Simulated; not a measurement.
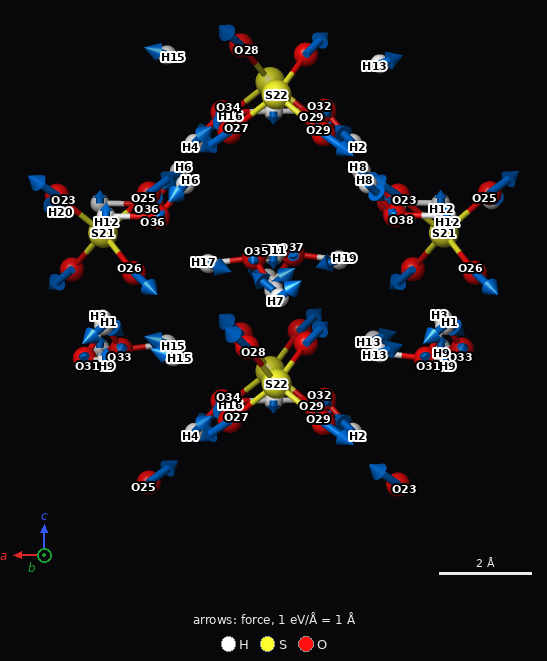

Starting geometry of crystalline H10SO8 (set up in P-42_1c) with the computed forces as blue arrows. A ball-and-stick model of the atoms within 5.8 Å of the atom that moves most (axes of the cell of the calculation), seen from a free direction.

These are results of DFT, PBE, plane-wave PAW, default files, scalar-relativistic, not measurements.

The input:
```yaml
crystal:
  lattice:
    - [7.484, 0.0, 0.0]
    - [0.0, 7.484, 0.0]
    - [0.0, 0.0, 6.349]
  atoms:
    - { symbol: H, position: [0.003, 0.2675, 0.6902] }
    - { symbol: H, position: [0.2675, 0.997, 0.3098] }
    - { symbol: H, position: [0.997, 0.7325, 0.6902] }
    - { symbol: H, position: [0.7325, 0.003, 0.3098] }
    - { symbol: H, position: [0.503, 0.2325, 0.8098] }
    - { symbol: H, position: [0.7675, 0.503, 0.1902] }
    - { symbol: H, position: [0.497, 0.7675, 0.8098] }
    - { symbol: H, position: [0.2325, 0.497, 0.1902] }
    - { symbol: H, position: [0.0, 0.5, 0.58] }
    - { symbol: H, position: [0.5, 0.0, 0.42] }
    - { symbol: H, position: [0.5, 0.0, 0.92] }
    - { symbol: H, position: [0.0, 0.5, 0.08] }
    - { symbol: H, position: [0.1945, 0.3547, 0.6001] }
    - { symbol: H, position: [0.3547, 0.8055, 0.3999] }
    - { symbol: H, position: [0.8055, 0.6453, 0.6001] }
    - { symbol: H, position: [0.6453, 0.1945, 0.3999] }
    - { symbol: H, position: [0.6945, 0.1453, 0.8999] }
    - { symbol: H, position: [0.8547, 0.6945, 0.1001] }
    - { symbol: H, position: [0.3055, 0.8547, 0.8999] }
    - { symbol: H, position: [0.1453, 0.3055, 0.1001] }
    - { symbol: S, position: [0.0, 0.0, 0.0] }
    - { symbol: S, position: [0.5, 0.5, 0.5] }
    - { symbol: O, position: [0.13616, 0.08858, 0.13262] }
    - { symbol: O, position: [0.08858, 0.86384, 0.86738] }
    - { symbol: O, position: [0.86384, 0.91142, 0.13262] }
    - { symbol: O, position: [0.91142, 0.13616, 0.86738] }
    - { symbol: O, position: [0.63616, 0.41142, 0.36738] }
    - { symbol: O, position: [0.58858, 0.63616, 0.63262] }
    - { symbol: O, position: [0.36384, 0.58858, 0.36738] }
    - { symbol: O, position: [0.41142, 0.36384, 0.63262] }
    - { symbol: O, position: [0.05982, 0.34901, 0.58014] }
    - { symbol: O, position: [0.34901, 0.94018, 0.41986] }
    - { symbol: O, position: [0.94018, 0.65099, 0.58014] }
    - { symbol: O, position: [0.65099, 0.05982, 0.41986] }
    - { symbol: O, position: [0.55982, 0.15099, 0.91986] }
    - { symbol: O, position: [0.84901, 0.55982, 0.08014] }
    - { symbol: O, position: [0.44018, 0.84901, 0.91986] }
    - { symbol: O, position: [0.15099, 0.44018, 0.08014] }
kpoints:
  mp_grid: { grid: [3, 3, 4] }
scf:
  occupations: { method: fermi_dirac, width: 0.02 }
hamiltonian:
  xc: pbe
  pseudopotentials: { kind: paw }
output:
  forces: true
  stress: true
  populations: true
  efg:
    quadrupole_moments_barn: { H: 0.00285783, S: -0.0694, O: -0.02558 }
    contact_densities: true
relax:
  f_tol: 0.02
  max_steps: 60
```

Command:
```bash
dft run input.yaml --threads 1 --pin off --max-ram 2560MiB --backend cpu --events-out ev --progress --plain --runs-dir out
```

Is this structure relaxed? If not, where do the atoms go?

It isn't relaxed: the largest force vector, on O atoms, is 0.95 eV/Å. The final displacements follow the starting forces only in part (cosine between the two patterns 0.54). After 3 geometry steps the energy has fallen by 0.251 eV per cell of the calculation. The largest force component goes from 0.66 to 0.012 eV/Å. The largest moves, 0.074 Å, are those of H9, H10, H11 and H12. H11 goes along −c. Largest moves by element: H 0.074 Å, O 0.028 Å. S stays in place. The cell stays as it was. Near-neighbour distances that change, for instance: S21–O23 1.479 → 1.496 Å, H13–O31 1.017 → 1.004 Å. Among the angles between lasting bonds that change: O31–H9–O33 179.9° → 174.0°, H2–O32–H14 110.7° → 107.5°. The space group stays P-42_1c (No. 114).

Cost: a run of the calculation behind this (38 atoms in its input) took 91 s of wall time on one thread of Arm Neoverse V2. The host was shared, so the time is rough. The program was a development build.
